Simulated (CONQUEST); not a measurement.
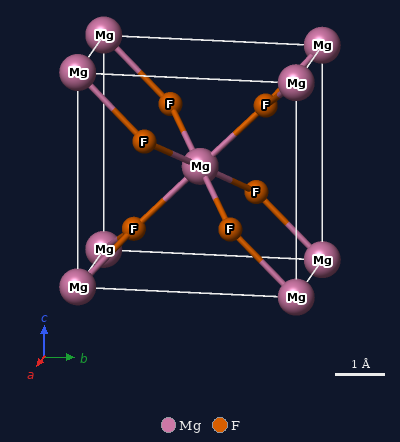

Fig. 1: The input geometry (ball-and-stick view of the cell of the calculation, seen slightly off an axis). Near neighbours in the crystal (not all of them lie inside the picture): Mg has 6 F at 1.96 to 2.02 Å; F has 3 Mg at 1.96 to 2.02 Å.

## Converge calculation, with input and output: MgF$_{2}$

MgF$_{2}$ (P1, 6 atoms in the cell), computed with Kohn-Sham DFT of a periodic cell, PBE, PseudoDojo NC PBE, no spin polarisation (CONQUEST 1.3).

The structure derives from an entry of the Crystallography Open Database. It belongs to a series of runs on one base structure; here: k_mesh = [13, 8, 8].

## The program's output
```
Simulation cell dimensions:     5.7674 a0 x     8.7400 a0 x     8.7400 a0

      Atomic coordinates (a0)
         Atom         X         Y         Z  Species
            1    2.8709    4.3803    4.3712        1
            2    0.0045    0.0053    0.0170        1
            3    2.8687    1.7265    1.6990        2
            4    0.0090    6.1104    2.6496        2
            5    2.9126    7.0066    6.9881        2
            6    5.7631    2.6708    6.0667        2

         Monkhorst-Pack mesh:  13 x   8 x   8 gamma-centred
        This calculation includes non-local pseudopotentials,
         with a maximum core radius of      9.03060065

    Job title: MgF2
    Job to be run: static calculation

    Ground state search:
      Support functions represented with PAO basis
      1:1 PAO to SF mapping
      Non-spin-polarised electrons
      Solving for the K matrix using diagonalisation
      Using Fermi-Dirac smearing

    Integration grid size:     32 x   60 x   60

    Integration grid spacing:  0.180 a0 x 0.146 a0 x 0.146 a0

    Number of species:  2
    --------------------------------------------------------
    |   #  mass (au)  Charge (e)  SF Rad (a0)  NSF  Label  |
    --------------------------------------------------------
    |   1     24.310      10.000        9.372    8  Mg     |
    |   2     19.000       7.000        4.686    9  F      |
    --------------------------------------------------------
          SCF tolerance:                 0.00000100
          SCF iterations:               100

    The functional used will be GGA PBE96

           radial cut-off to be used is taken to be max PAO cut-off radius for this species:    9.030601

           greatest ang. mom. for making density from PAOs:  1

           radial cut-off to be used is taken to be max PAO cut-off radius for this species:    4.420713

           greatest ang. mom. for making density from PAOs:  2
    Minimum blocs/proc is     1800. Maximum blocs/proc is     1800
    set_atom_dens: In set_atomic_density, electrons :      48.000000000000
 matrix_size & matrix_size_padH =           52          52

    Screened ion int: energy:    -171.831405469585 Ha

    new_SC_potl: Starting.  Tolerance:  0.10000E-05

    PulayMixSC: Starting Pulay mixing, A_up =  0.500 A_dn =  0.500
    PulayMixSC: Spin non-polarised calculation.
          Harris-Foulkes Energy            :      -217.834194430597989 Ha
          (TS=0 as O(N) or entropic contribution is negligible)
          DFT Total Energy                 :      -217.609174800034282 Ha
          Total number of electrons        :        47.999999999999510
    PulayMixSC: Pulay iteration     1 residual:              0.55450E-02
          Harris-Foulkes Energy            :      -217.707297354417562 Ha
          (TS=0 as O(N) or entropic contribution is negligible)
          DFT Total Energy                 :      -217.704569882288268 Ha
          Total number of electrons        :        47.999999974869127
    PulayMixSC: Pulay iteration     2 residual:              0.91427E-03
          Harris-Foulkes Energy            :      -217.705719171967473 Ha
          (TS=0 as O(N) or entropic contribution is negligible)
          DFT Total Energy                 :      -217.705653573148254 Ha
          Total number of electrons        :        47.999997237246426
    PulayMixSC: Pulay iteration     3 residual:              0.42986E-03
          Harris-Foulkes Energy            :      -217.705665342652026 Ha
          (TS=0 as O(N) or entropic contribution is negligible)
          DFT Total Energy                 :      -217.705661454901019 Ha
          Total number of electrons        :        47.999994301835670
    PulayMixSC: Pulay iteration     4 residual:              0.27496E-04
          Harris-Foulkes Energy            :      -217.705664688262004 Ha
          (TS=0 as O(N) or entropic contribution is negligible)
          DFT Total Energy                 :      -217.705661871139540 Ha
          Total number of electrons        :        47.999994222306150
    PulayMixSC: Pulay iteration     5 residual:              0.20395E-04
          Harris-Foulkes Energy            :      -217.705663174275259 Ha
          (TS=0 as O(N) or entropic contribution is negligible)
          DFT Total Energy                 :      -217.705663169339374 Ha
          Total number of electrons        :        47.999994217552903
    PulayMixSC: Pulay iteration     6 residual:              0.83119E-06
    PulayMixSC: Reached SCF tolerance of  0.83119E-06 after      6 iterations
      | Number of electrons      =        47.999994
      |* band energy as 2Tr[K.H] =       -51.247528813543653 Ha
      |  screened ion-ion energy =      -171.831405469584865 Ha
      |  Ha correction           =        -2.166723570043234 Ha
      |  XC correction           =         7.539948151274840 Ha
      |* Harris-Foulkes energy   =      -217.705663174275259 Ha
      |* DFT total energy        =      -217.705663169339374 Ha
      |  estimated accuracy      =        -0.000000004935885 Ha

    force: Forces on atoms (Ha/a0)
    force:  Atom   X              Y              Z
    force:     1  -0.0028657245   0.0036350592  -0.0019754997
    force:     2   0.0016229153   0.0022187708   0.0021867629
    force:     3   0.0016153365   0.0028711650   0.0024636759
    force:     4  -0.0013008426   0.0002192043  -0.0015216540
    force:     5  -0.0017546358   0.0034773861   0.0034873247
    force:     6  -0.0002931413  -0.0048671302   0.0038640032

    force: Maximum force :        0.00486713(Ha/a0) on atom         6 in y direction
    force: Force Residual:        0.00455857 Ha/a0
    force: Total stress:        -10.73973958    -0.16289752    -0.28886431 GPa
                            -0.16289752    -7.54549687    -0.02041057
                            -0.28886431    -0.02041057    -7.55230308
    force: Average pressure:      8.61251318 GPa

    force: Finished force
    get_E_and_F: Change in energy during last step of electronic optimisation:  0.15140E-05

    BIBLIOGRAPHY: Please consider citing the following references in the conquest.bib file

    CONQUEST:         Bowler2002pt, Miyazaki2004, Nakata2020
    Basis:            Bowler2019
    DM:               Bowler:2006xr
    Pseudopotentials: Hamann2013, Bowler2019
    XC functional:    Perdew1996
```

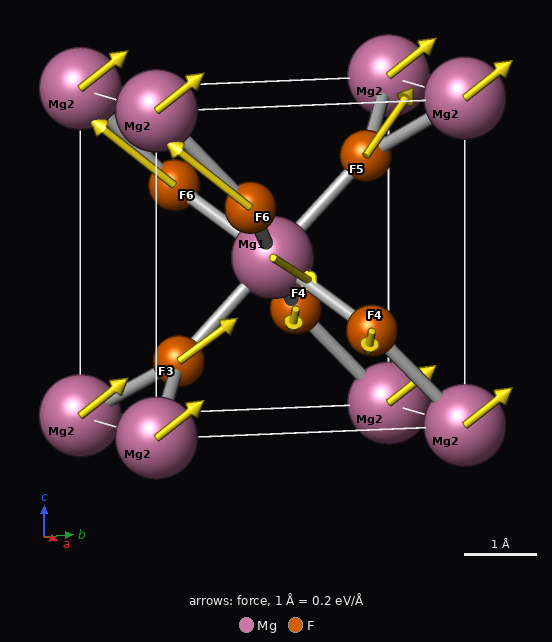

Fig. 2: Forces on the atoms as yellow arrows (ball-and-stick view of the cell of the calculation, seen slightly off an axis; atoms are numbered from 1 in the order of the input). The largest act on F6 (0.32 eV/Å); F5 (0.27 eV/Å); Mg1 (0.26 eV/Å); F3 (0.21 eV/Å), among others. The geometry is not a stationary point of this energy.

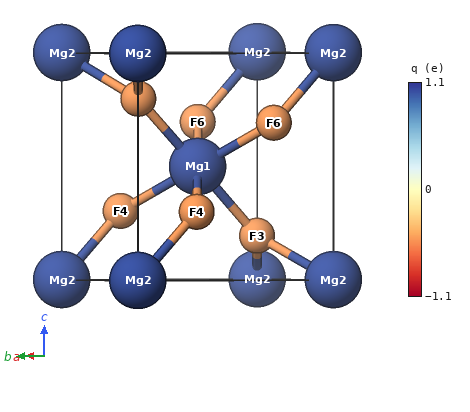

Fig. 3: Mulliken charges, as the colour of each atom (ball-and-stick view of the cell of the calculation, seen at an oblique angle; atoms are numbered from 1 in the order of the input). By element: Mg +1.00 and F −0.50 e.

This output came from the following input.

## Input file
```
IO.Title MgF2
IO.Coordinates coords.dat
IO.FractionalAtomicCoords T
IO.Iprint 2
IO.Iprint_init 1
General.NumberOfSpecies 2
General.PseudopotentialType hamann
AtomMove.TypeOfRun static
AtomMove.FullStress T
Grid.GridCutoff 150
DM.SolutionMethod diagon
Diag.MPMesh T
Diag.GammaCentred T
Diag.MPMeshX 13
Diag.MPMeshY 8
Diag.MPMeshZ 8
Diag.kT 0.00183747
minE.SCTolerance 1e-6
SC.MaxIters 100
IO.AtomChargeOutput T
%block ChemicalSpeciesLabel
1 24.310 Mg
2 19.000 F
%endblock
```

Run as:
```bash
OMP_NUM_THREADS=1 Conquest
```

## Summary

- outcome: converged
- space group (tolerance 0.01 Å): P1 (1)
- electrons treated: 48
- free energy: −5924.0729 eV
- Fermi energy of the self-consistent step: −5.886 eV
- gap on the k-point mesh: 6.24 eV
- pressure: 8.61 GPa
- largest force (length of the vector): 0.320 eV/Å
- hardware: 1 thread of AMD EPYC (Zen 5), 16 GiB of memory available, shared host
- wall time: 1.7 min
- peak memory: 0.73 GiB

## Notes

Points of doubt noted for this run: small atomic basis. The cell is under a pressure of 8.6 GPa at this level, so it is not at its volume of zero pressure.
